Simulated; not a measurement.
Consider Zr2Ir.

Space group I4/mcm. The cell comes from a database of computed structures, not from a measurement.

```yaml
crystal:
  lattice:
    - [6.50178, 0.00000, 0.00000]
    - [0.00000, 6.50178, 0.00000]
    - [0.00000, 0.00000, 5.79367]
  atoms:
    - { symbol: Zr, position: [0.17397, 0.67397, 0.00000] }
    - { symbol: Zr, position: [0.67397, 0.17397, 0.50000] }
    - { symbol: Zr, position: [0.82603, 0.32603, 0.00000] }
    - { symbol: Zr, position: [0.32603, 0.82603, 0.50000] }
    - { symbol: Zr, position: [0.17397, 0.32603, 0.50000] }
    - { symbol: Zr, position: [0.67397, 0.82603, 0.00000] }
    - { symbol: Zr, position: [0.32603, 0.17397, 0.00000] }
    - { symbol: Zr, position: [0.82603, 0.67397, 0.50000] }
    - { symbol: Ir, position: [0.00000, 0.00000, 0.75000] }
    - { symbol: Ir, position: [0.50000, 0.50000, 0.25000] }
    - { symbol: Ir, position: [0.00000, 0.00000, 0.25000] }
    - { symbol: Ir, position: [0.50000, 0.50000, 0.75000] }
```

These are results of DFT r2SCAN, scalar-relativistic, plane waves, PAW, not measurements.

Q: Predict the deformation density (crystal less neutral atoms): where will charge gather?

A: Ir–Zr (2.81 Å): Δρ is +0.04 e/Å³ at the midpoint.
Ir–Ir (2.90 Å): Δρ is +0.04 e/Å³ at the midpoint.
Zr–Zr (3.20 Å): Δρ is +0.03 e/Å³ at the midpoint.
Over the whole cell, outside the masked cores, the largest gain, 0.05 e/Å³, lies 1.3 Å from an iridium nucleus and 1.6 Å from a zirconium one, and the largest loss lies at the edge of the masked core of Ir.
In all about 0.26 e an atom is rearranged against the free atoms.
Bader charges: Zr +1.18 and Ir −2.36 e. Among metals such charges hang on how the charge between the atoms is shared out.

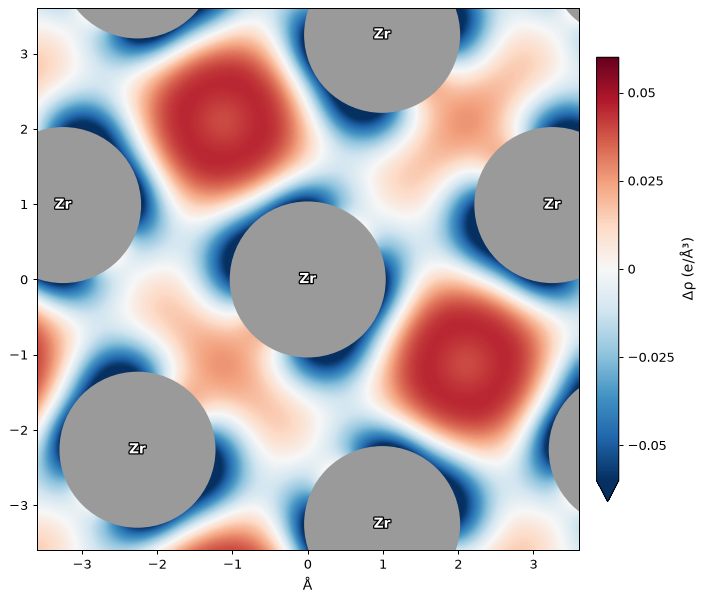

Computed deformation density: a map on the (001) plane of the conventional cell, with grey discs over the atomic cores.

Cores are masked to 1.0 Å (Zr) and 0.9 Å (Ir).

The plotted fields are those of the smooth pseudo-waves, so they aren't physical inside the PAW spheres.

The run behind this (6 atoms in its input) took 82 s of wall time on 2 threads of Arm Neoverse N1, with a peak memory of 0.85 GiB. Launch command: `dft run input.yaml --threads 2 --pin off --max-ram 4096MiB --backend cpu --events-out ev --progress --plain --runs-dir out`. The host was shared, so the time is rough. The program was a development build.
